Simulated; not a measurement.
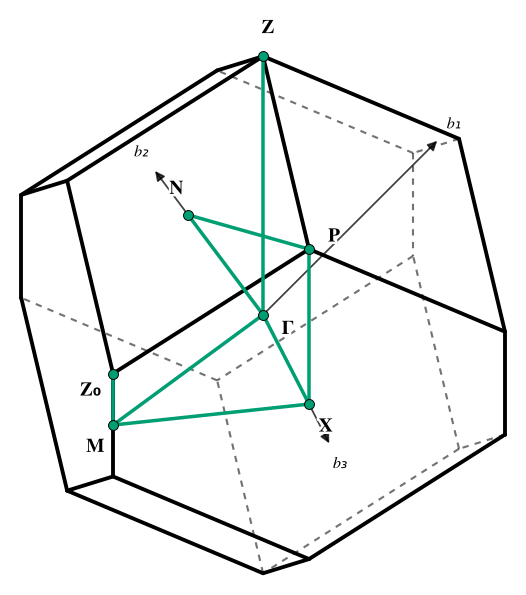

Crystal: Ta2Si, the input geometry of an electronic-structure calculation (not necessarily at equilibrium). The figure shows the first Brillouin zone with its special points and a band path. All values are computed from the atomic coordinates in the standard setting (tolerance 0.002 Å).

Labels and path follow the convention of Hinuma et al. (2017), as computed by seekpath; the arrows show the directions of the reciprocal primitive vectors b₁, b₂, b₃.

Which Bravais lattice has this zone?

A body-centred tetragonal lattice (tI; extended symbol tI1). The zone is an elongated dodecahedron in its combinatorial type: 12 faces (8 with 4 edges, 4 with 6 edges), 28 edges, 18 vertices.

Write the standard path through the labelled points.

Γ–X–M–Γ–Z | Z₀–M | X–P–N–Γ

A run of the PBE single point behind this (6 atoms in its input) needed 41 s on one thread of AMD EPYC 7571, with a peak memory of 0.58 GiB. The host was shared, and the program was a development build.
